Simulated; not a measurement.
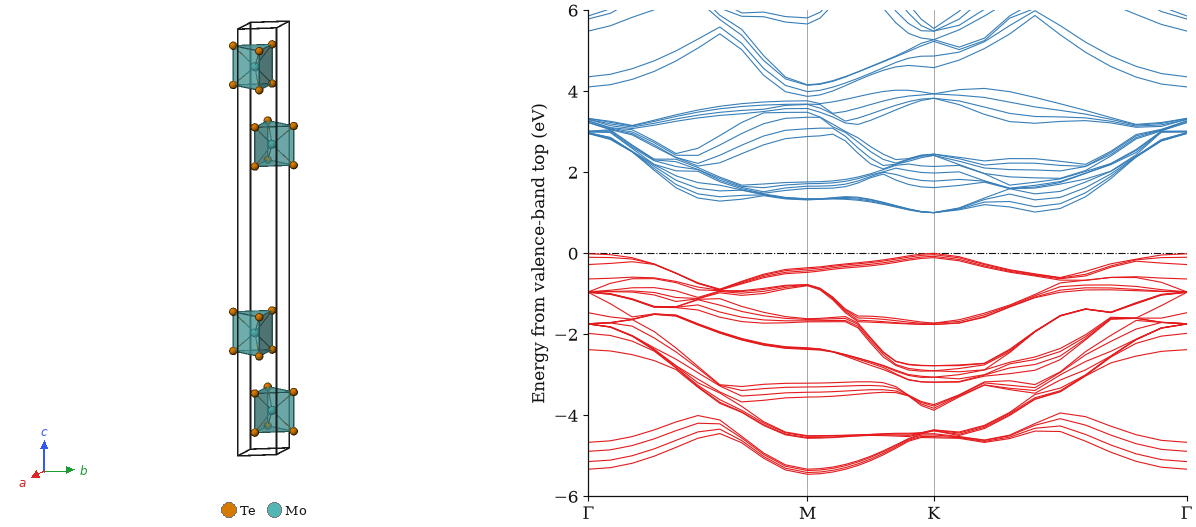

Band structure, beside the structure. Energies are counted from the top of the valence band.

This input was run:

```yaml
crystal:
  lattice:
    - [3.5613831954, 0.0, 0.0]
    - [-1.7806915977, 3.0842483198, 0.0]
    - [0.0, 0.0, 38.99026814]
  atoms:
    - { symbol: Te, position: [0.3333333333, 0.6666666667, 0.32822317] }
    - { symbol: Te, position: [0.3333333333, 0.6666666667, 0.95181809] }
    - { symbol: Te, position: [0.6666666667, 0.3333333333, 0.14008092] }
    - { symbol: Te, position: [0.6666666667, 0.3333333333, 0.76363067] }
    - { symbol: Te, position: [0.6666666667, 0.3333333333, 0.04818191] }
    - { symbol: Te, position: [0.6666666667, 0.3333333333, 0.67177683] }
    - { symbol: Te, position: [0.3333333333, 0.6666666667, 0.23636933] }
    - { symbol: Te, position: [0.3333333333, 0.6666666667, 0.85991908] }
    - { symbol: Mo, position: [0.6666666667, 0.3333333333, 0.282338] }
    - { symbol: Mo, position: [0.6666666667, 0.3333333333, 0.90585884] }
    - { symbol: Mo, position: [0.3333333333, 0.6666666667, 0.09414116] }
    - { symbol: Mo, position: [0.3333333333, 0.6666666667, 0.717662] }
hamiltonian:
  xc: revpbe
  pseudopotentials: { kind: paw }
kpoints:
  mp_grid: { grid: [9, 9, 1] }
  band_path:
    path:
      - [[0.0, 0.0, 0.0], [0.5, 0.0, 0.0], [0.3333333333, 0.3333333333, 0.0], [0.0, 0.0, 0.0], [0.0, 0.0, 0.5], [0.5, 0.0, 0.5], [0.3333333333, 0.3333333333, 0.5], [0.0, 0.0, 0.5]]
      - [[0.5, 0.0, 0.5], [0.5, 0.0, 0.0]]
      - [[0.3333333333, 0.3333333333, 0.0], [0.3333333333, 0.3333333333, 0.5]]
    npoints: 10
scf:
  occupations: { method: fermi_dirac, width: 0.05 }
  n_extra_bands: 30
output:
  forces: true
  stress: true
  eigenvalues: true
  fatbands: false
```

System: a slab of MoTe₂, 12 atoms in the cell.

Method: revPBE, built-in PAW, no spin polarisation, no spin-orbit coupling, 9×9×1 k mesh, 420 eV cutoff.

Q: Read off the fundamental gap and say whether it is direct.

A: The bands leave a gap. The gap along this path is 1.00 eV and direct: both edges lie at K. At Γ the top valence band lies only 0.01 eV lower.

Q: How much do the top valence band and the lowest conduction band disperse along the path?

A: The top valence band spans 0.9 eV and the lowest conduction band 2.0 eV.

Q: How many bands meet at the valence-band top?

A: The top valence level at K is a single band, not degenerate (spin aside). The next level lies only 0.03 eV lower.

Q: What are the direct gaps at K, M and Γ?

A: The direct gaps are 1.00 eV at K, 1.67 eV at M and 2.97 eV at Γ.

Spin-orbit coupling is left out, which matters for Te and Mo. The PAW data sets were made with another functional. The spacing between the layers, which shifts such gaps, was taken as given. LDA, GGA and most meta-GGA functionals understate gaps.

Timing: a run of the revPBE band structure behind this (12 atoms in its input) took 55 s of wall time on 4 threads of Arm Neoverse V1, with a peak memory of 2.7 GiB. The command was `dft run input.yaml --threads 4 --pin off --max-ram 11264MiB --backend cpu --events-out ev --progress --plain --runs-dir out`. The host was shared, so the time is rough. The program was a development build.
